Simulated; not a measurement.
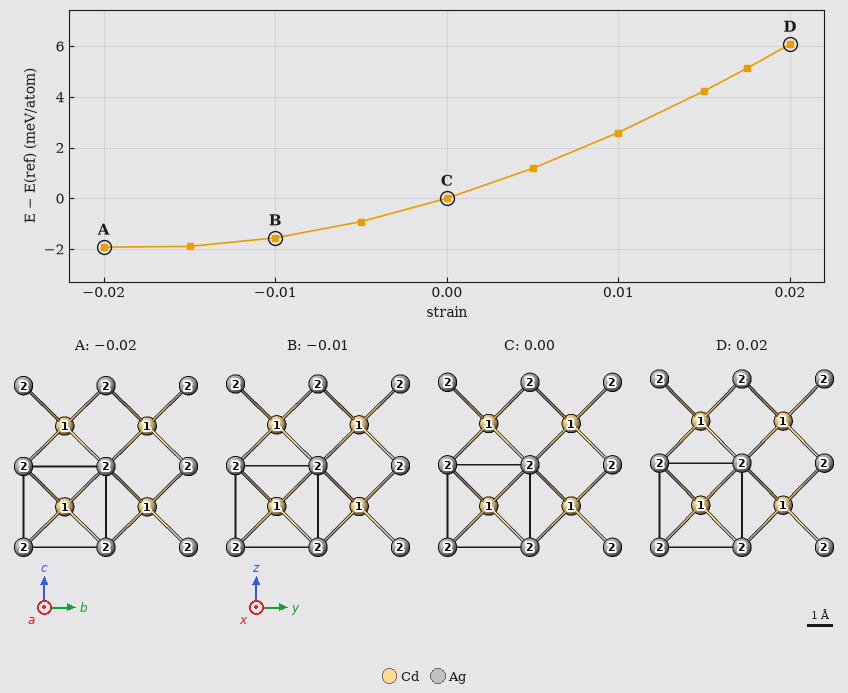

Energy scan for solid CdAg (Pm-3m), in which the cell is strained along z alone, with the atoms kept at their fractional coordinates. x, y and z are the Cartesian axes of the input. The lettered frames are marked on the plot. Style: ball-and-stick. Shown: the cell of the calculation, repeated 2 × 2 × 2 with one cell outlined, along the a axis.

The calculation used an electronic-structure code, DFT PBEsol, scalar-relativistic, plane waves, PAW. Settings: plane-wave cutoff 420 eV; k-point mesh 14 × 14 × 14; occupations gaussian; smearing width 0.15 eV; no spin polarisation. Energies (free energies at the smearing named) are counted from the cell as listed in its source, which wasn't relaxed.

Read off the main features of the energy profile.

Answer. The lowest computed point lies at the strain −0.02 (−1.9 meV/atom). At the ends of the scan the energy is −1.9 meV/atom (−0.02) and 6.1 meV/atom (0.02). The unrelaxed reference is under a pressure of −1.8 GPa, which tilts the curve. The distortion takes the space group from Pm-3m to P4/mmm. At the strain −0.02 the cell of the drawing goes c 3.330 → 3.263 Å.

The computed points:

| strain | E − E(ref) (meV/atom) |
| --- | --- |
| −0.0200 | −1.9 |
| −0.0150 | −1.9 |
| −0.0100 | −1.6 |
| −0.0050 | −0.9 |
| 0.0000 | 0.0 |
| 0.0050 | 1.2 |
| 0.0100 | 2.6 |
| 0.0150 | 4.2 |
| 0.0175 | 5.1 |
| 0.0200 | 6.1 |

Cost: 9 of the runs behind this (PBEsol single point; inputs of 2 atoms) took 5.8 to 11 s of wall time each (median 11 s), on one thread of Arm Neoverse V1. Launch command: `dft run input.yaml --threads 1 --pin off --max-ram 2560MiB --backend cpu --events-out ev --progress --plain --runs-dir out`. The hosts were shared, and the program was a development build.
